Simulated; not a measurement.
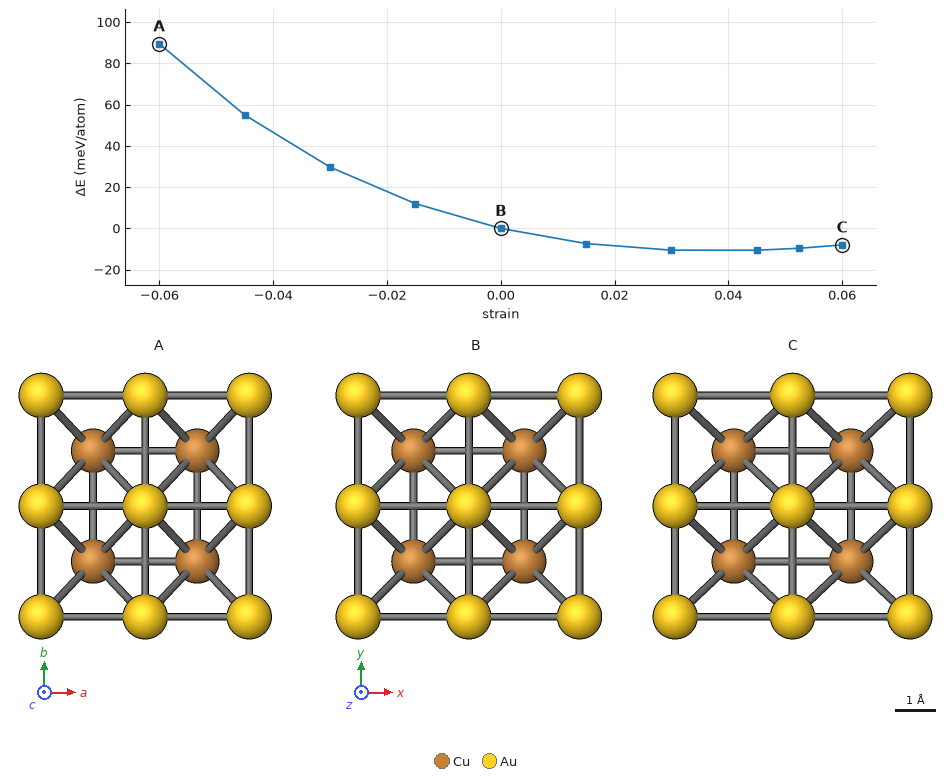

A scan of solid CuAu (P4/mmm): the cell is strained along x alone, with the atoms kept at their fractional coordinates. x, y and z are the Cartesian axes of the input. The lettered frames are marked on the plot. A ball-and-stick model of the cell of the calculation, repeated 2 × 2 × 2 with one cell outlined, seen along the c axis.

Level of theory: DFT PBE, scalar-relativistic, plane waves, PAW. Set-up: plane-wave cutoff 420 eV; k-point mesh 18 × 18 × 14; occupations gaussian; smearing width 0.15 eV; no spin polarisation. Energies (free energies at the smearing named) are counted from the cell as listed in its source, which wasn't relaxed.

### Describe the profile.

Of the computed points the lowest is at the strain 0.045, −10.6 meV/atom. The unrelaxed reference is under a pressure of 6.8 GPa, which tilts the curve. The distortion takes the space group from P4/mmm to Pmmm. At the strain −0.06 the cell of the drawing goes a 2.800 → 2.632 Å.

Run times: 10 of the runs behind this (PBE single point; inputs of 2 atoms) took 23 to 30 s of wall time each (median 24 s), on one thread of Arm Neoverse N1 or Arm Neoverse V1. The hosts were shared, so the times are rough. The program was a development build.
